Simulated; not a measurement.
EuS

Input file:

```
crystal:
  lattice:
    - [0.0, 2.9785, 2.9785]
    - [2.9785, 0.0, 2.9785]
    - [2.9785, 2.9785, 0.0]
  atoms:
    - { symbol: Eu, position: [0.0, 0.0, 0.0], spin: 7.0, spin_axis: [0.0, 0.0, 7.0] }
    - { symbol: S, position: [0.5, 0.5, 0.5] }
hamiltonian:
  xc: lda
  pseudopotentials: { kind: paw_fr }
magnetization:
  noncollinear: true
  spin_orbit: true
kpoints:
  mp_grid: { grid: [6, 6, 6] }
  band_path:
    path:
      - [[0.0, 0.0, 0.0], [0.5, 0.0, 0.5], [0.5, 0.25, 0.75], [0.375, 0.375, 0.75], [0.0, 0.0, 0.0], [0.5, 0.5, 0.5], [0.625, 0.25, 0.625], [0.5, 0.25, 0.75], [0.5, 0.5, 0.5], [0.375, 0.375, 0.75]]
      - [[0.625, 0.25, 0.625], [0.5, 0.0, 0.5]]
    npoints: 14
scf:
  occupations: { method: fermi_dirac, width: 0.05 }
  n_extra_bands: 6
output:
  forces: true
  stress: true
  eigenvalues: true
  fatbands: true
  write_density: true
  write_potential: true
  elf: true
  volumetric_format: npy
```

Run with:

```sh
dft run input.yaml --threads 2 --pin off --max-ram 5632MiB --backend cpu --events-out ev --progress --plain --runs-dir out
```

Space group Fm-3m; computed pressure about −8 GPa in this cell; no Hubbard U on the f states.

All numbers below come from an electronic-structure code, Kohn-Sham DFT of a periodic cell, LDA, spin-orbit coupling, built-in PAW.

Core electrons are frozen (PAW), and the valence fields are smoothed inside the atomic spheres.

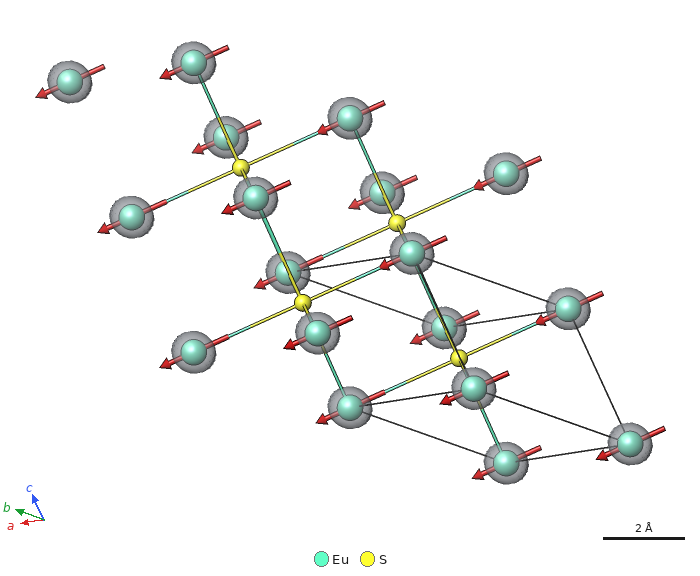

Figure 1. Isosurface of the size of the magnetisation density at 3 e/Å³ (grey), with the spin moments of the magnetic sites as arrows; seen at an oblique angle.

**How are the spin moments arranged, and how large are they?**

Spin moments: Eu 6.3 μB. There is one magnetic site in the cell, along [1 1 −1] of the cell.

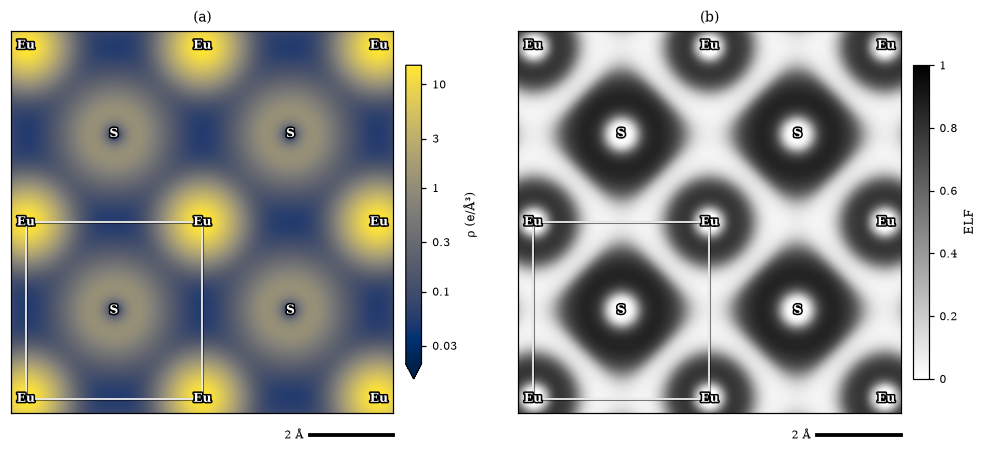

Figure 2. (a) valence pseudo-density; (b) ELF on the (110) plane of the calculation cell.

**Read the bonding off the picture.**

- Atoms in the plane: Eu and S.
- Eu–S (2.98 Å): ρ is about 0.2 e/Å³ halfway; the ELF peaks at about 0.85 in the valence shell of S, 0.9 Å from its nucleus, and drops to about 0.10 between the two atoms; no shared electron pair shows on this line.
- Between the atoms the lowest density in this plane is 0.05 e/Å³.
- The features right at Eu lie inside the PAW spheres, where the map follows smoothed inner orbitals and isn't to be read closely.

**Does the calculation give a band gap?**

It has no gap at the Fermi level in this calculation; for some compounds with open d or f shells that is a failure of the functional, or of the magnetic order tried, and not a property.

The LDA band structure with spin-orbit coupling behind this (2 atoms in its input) needed 53 s on 2 threads of Arm Neoverse V1, with a peak memory of 0.57 GiB. The host was shared, and the program was a development build.
